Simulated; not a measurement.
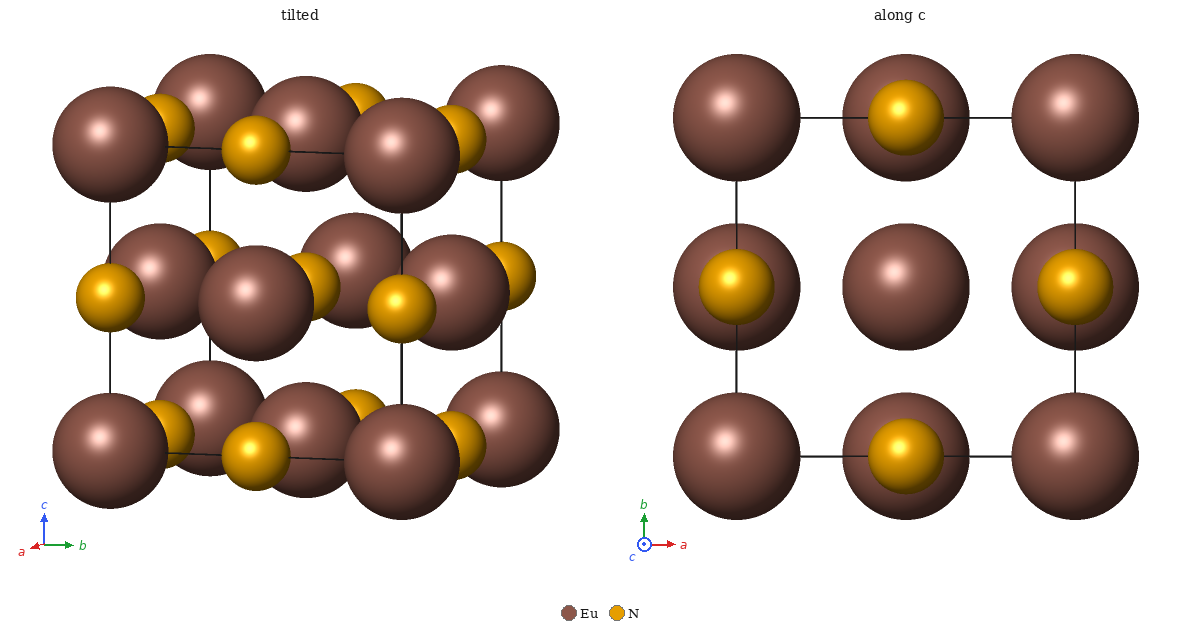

The figure gives a spheres-only picture of the atoms, viewed slightly off an axis and along the c axis. The outline marks the conventional unit cell.

Cell dimensions are a = 5.01 Å, b = 5.01 Å, c = 5.01 Å, α = 90.00°, β = 90.00°, γ = 90.00°.

The composition is EuN.

### What kind of lattice is this?

Face-centred cubic.

### Give the space group.

Fm-3m (No. 225), with Eu on 4a and N on 4b.

### Identify the structure type.

Rock salt (NaCl type).

The model was built from a structure as deposited in the Crystallography Open Database. Earlier steps of the study may have refined or changed the cell and positions. It was run through an electronic-structure code as a DFT input.

At this level of theory the cell isn't at rest (stretched, at -9 GPa), so its distances can differ from those at equilibrium, the more so the softer the solid.

The run behind this (2 atoms in its input) took 0.73 s of wall time on one thread of AMD EPYC 9B45 (Zen 5), with a peak memory of 0.36 GiB. The host was shared with other jobs. The program was a development build.
